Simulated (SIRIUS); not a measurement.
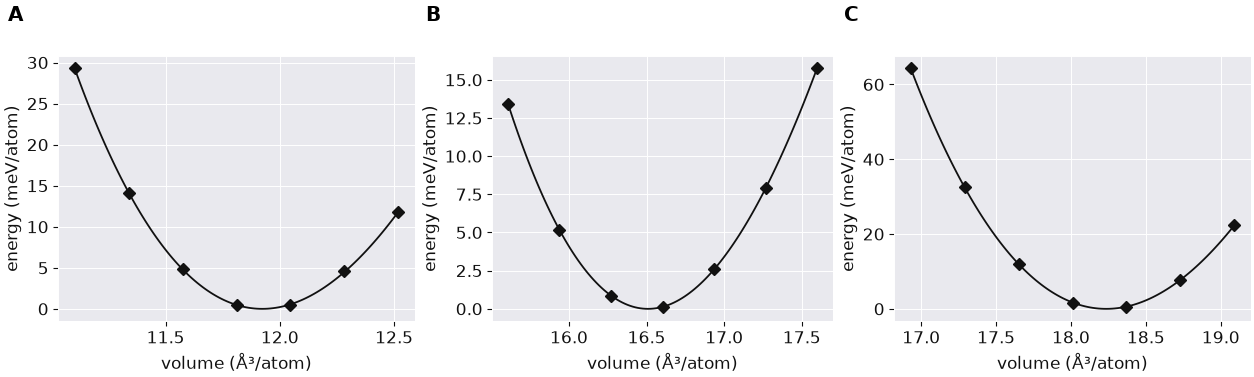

Each panel shows the energy against volume for one of these solids: Al, Fm-3m (No. 225); Cu, Fm-3m (No. 225); Ta, Im-3m (No. 229).

Method: all-electron LAPW DFT, no spin polarisation; energies at scaled volumes of the given cell, shape and fractions fixed, counted from the fit's minimum, third-order Birch-Murnaghan fit (SIRIUS 7.12.0). Level: PBE.

Which panel belongs to which solid?

Answer. A is Cu (energy from 0.43 meV/atom to 29.32 meV/atom, V0 11.92 Å³/atom, B0 142 GPa); B is Al (energy from 0.11 meV/atom to 15.76 meV/atom, V0 16.51 Å³/atom, B0 78.9 GPa); C is Ta (energy from 0.57 meV/atom to 64.34 meV/atom, V0 18.23 Å³/atom, B0 193 GPa).

Run times: 3 timed runs behind this (PBE equation of state) took 87 s to 4.9 min of wall time each, on one thread of Arm Neoverse V1 or Arm Neoverse V2. The hosts were shared with other jobs, which can slow a run.
